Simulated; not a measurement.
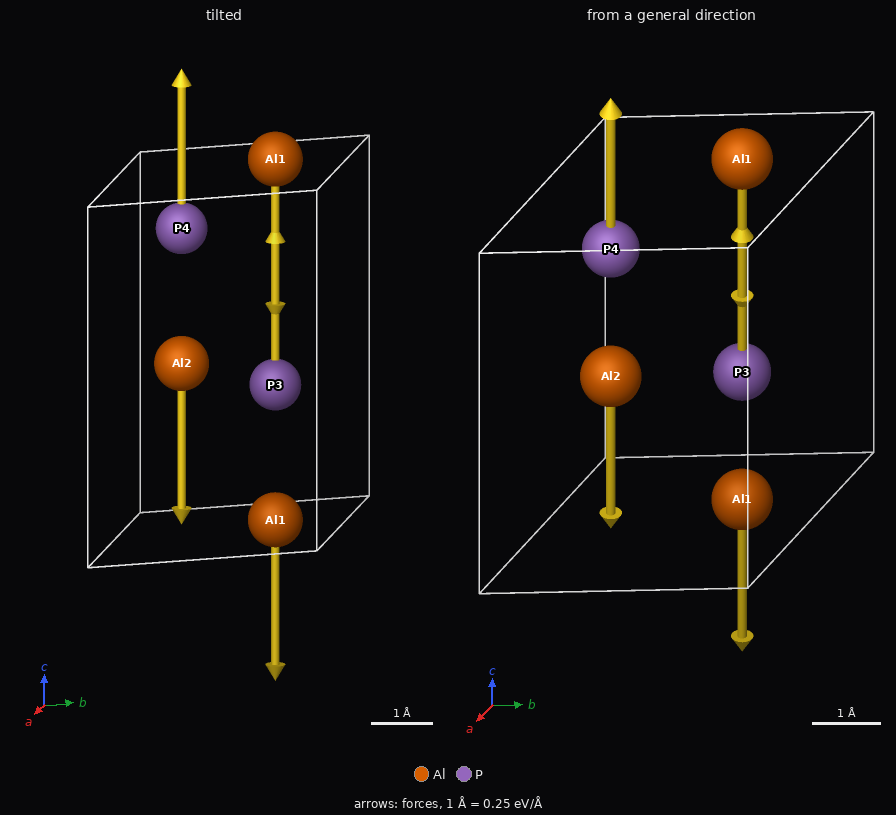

A spheres-only rendering, viewed slightly off an axis and from a general direction. The simulation cell is drawn as a box. The arrows are the computed forces on the atoms.

System: AlP. Computational set-up: DFT LDA, scalar-relativistic, plane waves, PAW, an energy cutoff of 420 eV, k-point mesh 9×9×4, Gaussian smearing of 0.05 eV, no spin polarisation.

Would an optimiser stop at this geometry?

No. The atoms still feel forces of up to about 0.58 eV/Å, far above a usual threshold of 0.01 to 0.03 eV/Å.

Which atom has the biggest force on it?

Al1, Al2, P3 and P4, about 0.58 eV/Å.

How big are the forces on each element on average?

Mean magnitudes: about Al 0.58 eV/Å, P 0.58 eV/Å.

The structure comes from a structure listed in the Materials Project. The cell was then strained or its atoms displaced on purpose. It was run through an electronic-structure code as a DFT input.

Run time: the LDA single point behind this (4 atoms in its input) took 3.4 s (wall time) on one thread (processor not recorded). The program was a development build.
